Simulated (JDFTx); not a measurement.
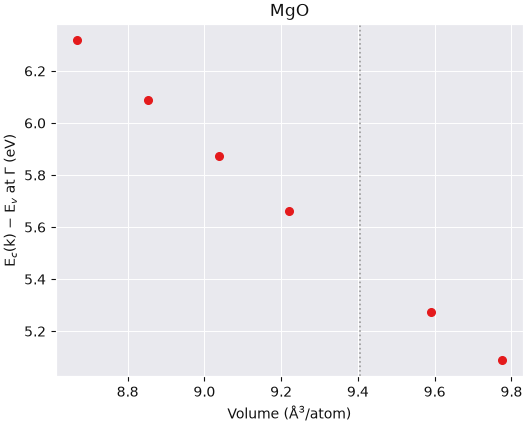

Lowest conduction level at Γ, counted from the valence-band top at Γ. One run is left out (dotted line).

System: rocksalt MgO, space group Fm-3m (No. 225), 2 atoms in the primitive cell. The cell is scaled uniformly. Level of theory: r2SCAN, SG15-PBE-1.2 with smoothed tails, no spin polarisation, no spin-orbit coupling, 11×11×11 k mesh, 1361 eV cutoff, Fermi-Dirac smearing of 0.05 eV; code JDFTx.

| volume | Γ (eV) |
| --- | --- |
| 8.67 Å³/atom | 6.32 |
| 8.85 Å³/atom | 6.09 |
| 9.04 Å³/atom | 5.87 |
| 9.22 Å³/atom | 5.66 |
| 9.59 Å³/atom | 5.27 |
| 9.77 Å³/atom | 5.09 |

Estimate the values at 9.41 Å³/atom.

A fit through the other points against the logarithm of the volume gives 5.47 eV at Γ (a straight line). The run itself gives 5.46 eV, within 0.01 eV of the estimate.

The potentials were made for another functional. LDA, GGA and most meta-GGA functionals understate gaps. The cell is a database's computed one.

Cost: 7 timed runs behind this (r2SCAN equation of state; inputs of 2 atoms) took 1.8 to 4.1 min of wall time each (median 2.1 min), on one thread of Intel Xeon 6975P-C (Granite Rapids). Launch command: `jdftx -c 1 -i MgO.in -o MgO.out`. The hosts were shared with other jobs.
